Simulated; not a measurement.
## Geometry relaxation of Ga15CuAs16 (part 4 of 4)

Continued. System: Ga15CuAs16 (defect cell, 32 atoms in the cell). Method: DFT PBEsol, scalar-relativistic, plane waves, PAW, spin-polarised; cutoff 420 eV, 3×3×3 k-mesh, Gaussian smearing of 0.02 eV, collinear spins. The structure derives from a Materials Project entry. It belongs to a series of runs on one base structure; here: Cu on a Ga site (a), charge +0, atoms relaxed at the host's cell.

File populations.tsv
```
# site	symbol	l	j	q_up	q_dn
# orbitals = lowdin
# n_electrons = 454.000000
# spilling = 0.001720
0	Cu	0_3S	-	0.996622	0.996620
0	Cu	0_4S	-	0.335312	0.333538
0	Cu	1_3P	-	2.998591	2.998293
0	Cu	2_3D	-	4.879899	4.787782
1	Ga	0_4S	-	0.570465	0.569584
1	Ga	1_4P	-	0.923348	0.916288
1	Ga	2_3D	-	4.993482	4.993173
2	Ga	0_4S	-	0.568604	0.568242
2	Ga	1_4P	-	0.925069	0.917896
2	Ga	2_3D	-	4.993453	4.993258
3	Ga	0_4S	-	0.568590	0.568232
3	Ga	1_4P	-	0.925080	0.917925
3	Ga	2_3D	-	4.993453	4.993257
4	Ga	0_4S	-	0.570324	0.569452
4	Ga	1_4P	-	0.923454	0.916468
4	Ga	2_3D	-	4.993473	4.993166
5	Ga	0_4S	-	0.570159	0.569312
5	Ga	1_4P	-	0.923410	0.916801
5	Ga	2_3D	-	4.993466	4.993161
6	Ga	0_4S	-	0.570346	0.569473
6	Ga	1_4P	-	0.923400	0.916498
6	Ga	2_3D	-	4.993475	4.993166
7	Ga	0_4S	-	0.570148	0.569305
7	Ga	1_4P	-	0.923360	0.916869
7	Ga	2_3D	-	4.993466	4.993160
8	Ga	0_4S	-	0.570441	0.569563
8	Ga	1_4P	-	0.923351	0.916321
8	Ga	2_3D	-	4.993481	4.993172
9	Ga	0_4S	-	0.570372	0.569497
9	Ga	1_4P	-	0.923369	0.916430
9	Ga	2_3D	-	4.993477	4.993169
10	Ga	0_4S	-	0.570063	0.569221
10	Ga	1_4P	-	0.923470	0.916909
10	Ga	2_3D	-	4.993460	4.993155
11	Ga	0_4S	-	0.570273	0.569403
11	Ga	1_4P	-	0.923459	0.916548
11	Ga	2_3D	-	4.993470	4.993163
12	Ga	0_4S	-	0.568083	0.567796
12	Ga	1_4P	-	0.925276	0.918825
12	Ga	2_3D	-	4.993420	4.993233
13	Ga	0_4S	-	0.570286	0.569416
13	Ga	1_4P	-	0.923462	0.916570
13	Ga	2_3D	-	4.993471	4.993163
14	Ga	0_4S	-	0.570348	0.569475
14	Ga	1_4P	-	0.923441	0.916435
14	Ga	2_3D	-	4.993475	4.993167
15	Ga	0_4S	-	0.570118	0.569273
15	Ga	1_4P	-	0.923405	0.916893
15	Ga	2_3D	-	4.993464	4.993158
16	As	0_4S	-	0.774804	0.770063
16	As	1_4P	-	1.840239	1.761328
16	As	2_3D	-	4.998730	4.998728
17	As	0_4S	-	0.740141	0.739529
17	As	1_4P	-	1.766535	1.742055
17	As	2_3D	-	4.998512	4.998510
18	As	0_4S	-	0.740041	0.739438
18	As	1_4P	-	1.766527	1.742204
18	As	2_3D	-	4.998510	4.998508
19	As	0_4S	-	0.739992	0.739383
19	As	1_4P	-	1.766557	1.742195
19	As	2_3D	-	4.998509	4.998507
20	As	0_4S	-	0.740017	0.739411
20	As	1_4P	-	1.766534	1.742204
20	As	2_3D	-	4.998510	4.998508
21	As	0_4S	-	0.739693	0.739138
21	As	1_4P	-	1.766371	1.742921
21	As	2_3D	-	4.998505	4.998503
22	As	0_4S	-	0.739723	0.739170
22	As	1_4P	-	1.766366	1.742922
22	As	2_3D	-	4.998506	4.998504
23	As	0_4S	-	0.740055	0.739449
23	As	1_4P	-	1.766536	1.742132
23	As	2_3D	-	4.998510	4.998508
24	As	0_4S	-	0.739768	0.739211
24	As	1_4P	-	1.766367	1.742889
24	As	2_3D	-	4.998507	4.998504
25	As	0_4S	-	0.774947	0.770140
25	As	1_4P	-	1.840355	1.760566
25	As	2_3D	-	4.998731	4.998729
26	As	0_4S	-	0.739996	0.739381
26	As	1_4P	-	1.766593	1.742092
26	As	2_3D	-	4.998509	4.998507
27	As	0_4S	-	0.774685	0.769967
27	As	1_4P	-	1.840271	1.761662
27	As	2_3D	-	4.998729	4.998727
28	As	0_4S	-	0.739767	0.739207
28	As	1_4P	-	1.766376	1.742853
28	As	2_3D	-	4.998506	4.998504
29	As	0_4S	-	0.740091	0.739486
29	As	1_4P	-	1.766511	1.742181
29	As	2_3D	-	4.998511	4.998509
30	As	0_4S	-	0.740085	0.739468
30	As	1_4P	-	1.766575	1.742026
30	As	2_3D	-	4.998511	4.998509
31	As	0_4S	-	0.774927	0.770091
31	As	1_4P	-	1.840422	1.760298
31	As	2_3D	-	4.998730	4.998728
```

Trajectory as extended XYZ (Å, eV, eV/Å), 4 frames, from step=1 to step=4
```
32
Lattice="5.6580 5.6580 -5.6580 -5.6580 -5.6580 -5.6580 -5.6580 5.6580 5.6580" Properties=species:S:1:pos:R:3:forces:R:3 step=1 energy=-139753.25777
Cu   -2.7632    5.5850    2.9095   -0.7587   1.1684  -0.9708
Ga   -5.6580    2.8290   -2.8290   -0.1696  -0.1826  -0.1506
Ga   -2.8290    5.6580   -2.8290   -0.0027  -0.0025   0.0169
Ga    2.8290    5.6580   -2.8290   -0.0011   0.0787  -0.0108
Ga   -5.6580   -5.6580   -5.6580    0.0615   0.0536  -0.0207
Ga   -2.8290   -2.8290   -5.6580   -0.1681  -0.1103  -0.0797
Ga    0.0000    0.0000   -5.6580    0.4647  -0.3072   0.3550
Ga    2.8290    2.8290   -5.6580    0.0575  -0.0359  -0.0130
Ga   -5.6580    2.8290    2.8290    0.3500   0.2089  -0.1900
Ga    0.0000    5.6580    0.0000    0.0107  -0.0399  -0.0273
Ga   -2.8290    2.8290   -5.6580    0.1608   0.1380  -0.1785
Ga   -5.6580   -2.8290   -2.8290   -0.2126   0.1580   0.1323
Ga   -2.8290    0.0000   -2.8290   -0.0124  -0.0048  -0.0065
Ga    0.0000    2.8290   -2.8290    0.2234  -0.2196   0.2297
Ga   -5.6580    0.0000    0.0000   -0.3073  -0.2143  -0.2814
Ga   -2.8290    2.8290    0.0000    0.2591  -0.3144  -0.3009
As    1.4429    1.3736   -1.3999    0.3086  -0.0518  -0.5680
As   -1.4145   -1.4145   -7.0724    0.0106  -0.0800  -0.0035
As    1.4145    1.4145   -7.0724   -0.0206   0.0085   0.0239
As    1.4145    7.0724   -1.4145    0.0129  -0.0288  -0.0096
As   -1.4145    1.4145    1.4145    0.0337  -0.0591  -0.0016
As   -4.2435   -1.4145   -4.2435   -0.0217   0.0651   0.0592
As   -1.4145    1.4145   -4.2435    0.0794  -0.0646   0.0459
As    1.4145    4.2435   -4.2435    0.0022  -0.0776   0.0004
As   -1.4145   -1.4145   -1.4145    0.0441   0.0793  -0.0977
As   -1.4142    7.0652    1.3661   -0.4537  -0.2722   0.7914
As   -4.2435    4.2435   -4.2435    0.0288   0.0203  -0.0218
As   -7.1745   -1.3693   -1.5066    0.9654  -0.7063   0.9637
As   -4.2435    1.4145   -1.4145   -0.0321  -0.0524  -0.0612
As   -1.4145    4.2435   -1.4145    0.0231  -0.0073  -0.0201
As   -7.0724    1.4145    1.4145    0.0138  -0.0048  -0.0396
As   -4.0712    4.2076    1.4428   -0.9499   0.8575   0.4350
32
Lattice="5.6580 5.6580 -5.6580 -5.6580 -5.6580 -5.6580 -5.6580 5.6580 5.6580" Properties=species:S:1:pos:R:3:forces:R:3 step=2 energy=-139753.58989
Cu   -2.7842    5.6034    2.8898   -0.3655   0.5264  -0.4957
Ga   -5.6790    2.8064   -2.8516   -0.0434  -0.0185  -0.0518
Ga   -2.8230    5.6579   -2.8317    0.0086   0.0036   0.0004
Ga    2.8357    5.6594   -2.8335    0.0099  -0.0528   0.0043
Ga   -5.6154   -5.6326   -5.6852   -0.0024  -0.0226   0.0047
Ga   -2.8589   -2.8350   -5.6628    0.0027  -0.0037  -0.0017
Ga    0.0360   -0.0238   -5.6492   -0.0018  -0.0480   0.0003
Ga    2.8608    2.8240   -5.6632    0.0311   0.0226  -0.0141
Ga   -5.6175    2.8418    2.8097    0.0512   0.0455  -0.0499
Ga   -0.0358    5.6732    0.0277    0.0036  -0.0084  -0.0398
Ga   -2.7919    2.8196   -5.6614    0.0355   0.0278  -0.0214
Ga   -5.6859   -2.8215   -2.8118   -0.0483   0.0293   0.0434
Ga   -2.8266    0.0017   -2.8315    0.0129   0.0105   0.0057
Ga    0.0281    2.8149   -2.8074    0.0280  -0.0207   0.0395
Ga   -5.6792   -0.0270   -0.0151   -0.0636  -0.0851  -0.0564
Ga   -2.8735    2.8492    0.0171    0.1274  -0.1219  -0.0963
As    1.4853    1.3759   -1.4653    0.1134  -0.1006  -0.1150
As   -1.4113   -1.4309   -7.0687    0.0001   0.0721  -0.0092
As    1.4184    1.4204   -7.0710    0.0148  -0.0198  -0.0293
As    1.4174    7.0633   -1.4019    0.0097   0.0468  -0.0369
As   -1.4119    1.4151    1.3942   -0.0365   0.0524   0.0434
As   -4.2655   -1.4067   -4.2296    0.0283  -0.0203  -0.0241
As   -1.3759    1.3965   -4.2342   -0.0881   0.0393  -0.0246
As    1.4228    4.2274   -4.2512   -0.0093   0.0623   0.0084
As   -1.3816   -1.4005   -1.4335   -0.0497  -0.0600   0.0647
As   -1.4853    7.0302    1.4484   -0.1225  -0.1377   0.2278
As   -4.2331    4.2339   -4.2554   -0.0166   0.0113   0.0055
As   -7.1501   -1.3714   -1.4735    0.3962  -0.3215   0.3800
As   -4.2622    1.4042   -1.4208    0.0355   0.0071   0.0034
As   -1.4172    4.2331   -1.4066   -0.0016   0.0137  -0.0076
As   -7.0650    1.4224    1.4041   -0.0204  -0.0250   0.0155
As   -4.1630    4.3013    1.4546   -0.0394   0.0961   0.2264
32
Lattice="5.6580 5.6580 -5.6580 -5.6580 -5.6580 -5.6580 -5.6580 5.6580 5.6580" Properties=species:S:1:pos:R:3:forces:R:3 step=3 energy=-139753.63866
Cu   -2.8207    5.6588    2.8240   -0.0148  -0.0055   0.0029
Ga   -5.6834    2.8034   -2.8525    0.0189   0.0047  -0.0193
Ga   -2.8222    5.6556   -2.8281   -0.0080  -0.0019  -0.0198
Ga    2.8352    5.6530   -2.8303   -0.0098   0.0171  -0.0026
Ga   -5.6240   -5.6353   -5.6817   -0.0005   0.0080   0.0210
Ga   -2.8544   -2.8445   -5.6714    0.0111   0.0011   0.0158
Ga    0.0339   -0.0306   -5.6372    0.0052   0.0057   0.0131
Ga    2.8609    2.8145   -5.6455   -0.0120  -0.0019   0.0036
Ga   -5.6232    2.8485    2.8044   -0.0033  -0.0123  -0.0144
Ga   -0.0238    5.6767    0.0191    0.0236   0.0282   0.0049
Ga   -2.7922    2.8384   -5.6694   -0.0295   0.0045   0.0006
Ga   -5.6826   -2.8117   -2.7994    0.0109   0.0050  -0.0107
Ga   -2.8216   -0.0037   -2.8292   -0.0115  -0.0062  -0.0074
Ga    0.0336    2.8032   -2.8007    0.0006   0.0001  -0.0159
Ga   -5.6844   -0.0332   -0.0237    0.0070   0.0142   0.0048
Ga   -2.8513    2.8359    0.0093   -0.0154   0.0064   0.0207
As    1.4915    1.3573   -1.4698   -0.0075  -0.0156  -0.0138
As   -1.4096   -1.4251   -7.0678   -0.0090  -0.0181  -0.0080
As    1.4199    1.4142   -7.0642   -0.0019  -0.0008   0.0124
As    1.4214    7.0785   -1.4114   -0.0041  -0.0120   0.0075
As   -1.4088    1.4210    1.4112    0.0052  -0.0129  -0.0085
As   -4.2561   -1.4138   -4.2374   -0.0089   0.0007   0.0035
As   -1.3923    1.4065   -4.2392    0.0255  -0.0056   0.0059
As    1.4169    4.2327   -4.2473    0.0080  -0.0179   0.0068
As   -1.3931   -1.4144   -1.4179    0.0119   0.0139  -0.0127
As   -1.4783    7.0176    1.4632    0.0040  -0.0127   0.0148
As   -4.2391    4.2368   -4.2509    0.0061  -0.0004  -0.0056
As   -7.1425   -1.3630   -1.4721    0.0171   0.0027   0.0025
As   -4.2558    1.4036   -1.4202   -0.0135   0.0022   0.0045
As   -1.4094    4.2355   -1.4072   -0.0068   0.0025   0.0028
As   -7.0664    1.4157    1.4051   -0.0010  -0.0013  -0.0040
As   -4.1668    4.2937    1.4679    0.0024   0.0081  -0.0055
32
Lattice="5.6580 5.6580 -5.6580 -5.6580 -5.6580 -5.6580 -5.6580 5.6580 5.6580" Properties=species:S:1:pos:R:3:forces:R:3 step=4 energy=-139753.63974
Cu   -2.8232    5.6542    2.8297   -0.0018   0.0000  -0.0015
Ga   -5.6760    2.8049   -2.8571   -0.0018  -0.0016  -0.0025
Ga   -2.8238    5.6543   -2.8307    0.0010   0.0010   0.0029
Ga    2.8342    5.6551   -2.8295    0.0011  -0.0027   0.0010
Ga   -5.6301   -5.6339   -5.6787   -0.0013   0.0039  -0.0034
Ga   -2.8543   -2.8501   -5.6760    0.0046  -0.0018  -0.0038
Ga    0.0284   -0.0306   -5.6378   -0.0036  -0.0057  -0.0045
Ga    2.8638    2.8076   -5.6404   -0.0031  -0.0003  -0.0015
Ga   -5.6296    2.8461    2.8013   -0.0010   0.0018  -0.0053
Ga   -0.0174    5.6817    0.0196   -0.0048   0.0030   0.0009
Ga   -2.7939    2.8434   -5.6760   -0.0013  -0.0012  -0.0018
Ga   -5.6753   -2.8122   -2.8018   -0.0007  -0.0017   0.0031
Ga   -2.8237   -0.0035   -2.8297    0.0000   0.0014   0.0013
Ga    0.0281    2.8050   -2.8019   -0.0032   0.0027   0.0041
Ga   -5.6757   -0.0313   -0.0210    0.0019  -0.0030   0.0008
Ga   -2.8540    2.8432    0.0172    0.0051   0.0029   0.0000
As    1.4817    1.3529   -1.4735    0.0054  -0.0039   0.0009
As   -1.4106   -1.4296   -7.0721    0.0016   0.0020  -0.0013
As    1.4209    1.4115   -7.0618    0.0010  -0.0012   0.0010
As    1.4207    7.0808   -1.4138    0.0010   0.0001  -0.0039
As   -1.4102    1.4229    1.4130   -0.0006   0.0010   0.0033
As   -4.2529   -1.4153   -4.2410   -0.0015  -0.0016  -0.0039
As   -1.3947    1.4085   -4.2414    0.0003   0.0023  -0.0021
As    1.4206    4.2284   -4.2444    0.0004   0.0002   0.0004
As   -1.3951   -1.4153   -1.4176    0.0020  -0.0036   0.0034
As   -1.4726    7.0101    1.4718    0.0024  -0.0014   0.0033
As   -4.2377    4.2388   -4.2562    0.0002   0.0031   0.0028
As   -7.1294   -1.3605   -1.4730   -0.0039   0.0043  -0.0027
As   -4.2528    1.4083   -1.4176   -0.0024   0.0018   0.0002
As   -1.4108    4.2392   -1.4038    0.0024   0.0013   0.0007
As   -7.0680    1.4123    1.4018   -0.0008  -0.0027   0.0016
As   -4.1752    4.2989    1.4719    0.0016  -0.0005   0.0066
```

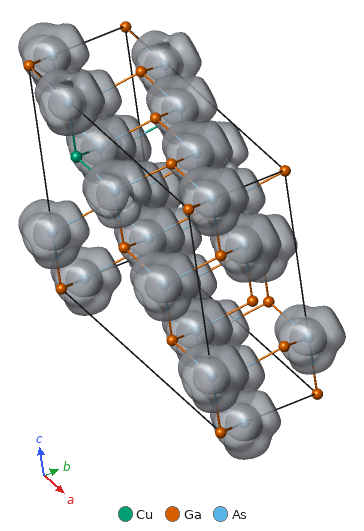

Figure 1. Isosurface of the electron localisation function at 0.6 (grey), seen slightly off an axis. Only the valence region is drawn (cores and ρ < 0.01 e/Å³ removed). Sticks mark near contacts. The outline is the calculation cell. Profiles from the grid: Cu–As (2.35 Å): the ELF is about 0.50 at the midpoint. Ga–As (2.45 Å): the ELF peaks at about 0.75 between the atoms (a shared electron pair). The fields are those of the smooth PAW valence density.

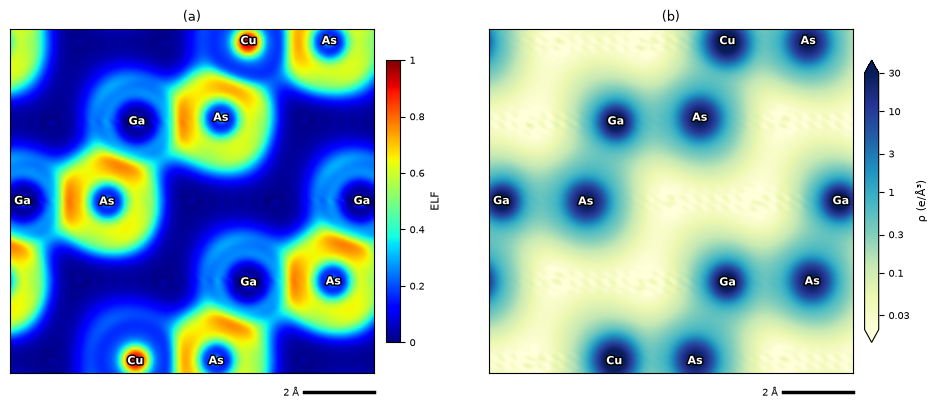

Figure 2. (a) ELF; (b) valence charge density (pseudo) on the (011̄) plane of the calculation cell. The section cuts through Cu, Ga and As sites. Cu–As (2.35 Å): ρ is about 0.51 e/Å³ halfway; the ELF is about 0.50 at the midpoint. The density dies away to nearly zero in the voids. The strong features right at Cu lie inside the PAW spheres (semicore, d or f shells) and say nothing about bonding.

Cost: the PBEsol relaxation behind this (32 atoms in its input) needed 11 min of wall time on 4 threads of AMD EPYC 9R45 (Zen 5), with a peak memory of 6.3 GiB. The command was `dft run input.yaml --threads 4 --pin off --max-ram 8192MiB --backend cpu --events-out ev --progress --plain --runs-dir out`. The machine was shared with other jobs. The program was a development build.
